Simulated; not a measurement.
System: rutile-type ZrO2, space group P4_2/mnm, 6 atoms in the cell; a = 4.868 Å, c = 3.259 Å (tetragonal axes). A Hubbard U on Zr d is varied. PBEsol, built-in PAW, no spin polarisation, no spin-orbit coupling, 5×5×6 k mesh in the self-consistent step, 420 eV cutoff, Fermi-Dirac smearing of 0.05 eV.

How will the gap change from U = 0 to 8 eV?

Answer. The gap goes from 3.55 eV at U = 0 eV to 4.70 eV at U = 8 eV. It grows by about 0.15 eV for each eV of U.

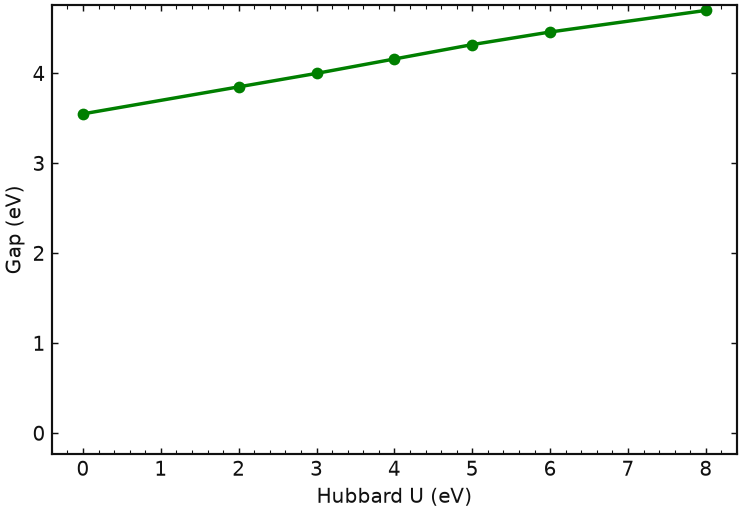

Band gap on the k mesh against U.

```csv
U (eV),gap (eV)
0,3.55
2,3.85
3,4.00
4,4.16
5,4.32
6,4.46
8,4.70
```

Odd divisions of the mesh miss points on the zone boundary, where band edges often lie, so the gap on the mesh can be too wide. The PAW data sets were made with another functional. The usual form of ZrO2 is monoclinic. LDA, GGA and most meta-GGA functionals understate gaps. The size of a U depends on the program's projectors, so values don't carry over to other programs.

Timing: 7 timed runs behind this (inputs of 6 atoms) needed 4.1 to 5.8 s of wall time each (median 5.3 s), on 2 threads of Arm Neoverse V2. The hosts were shared, so the times are rough. The program was a development build.
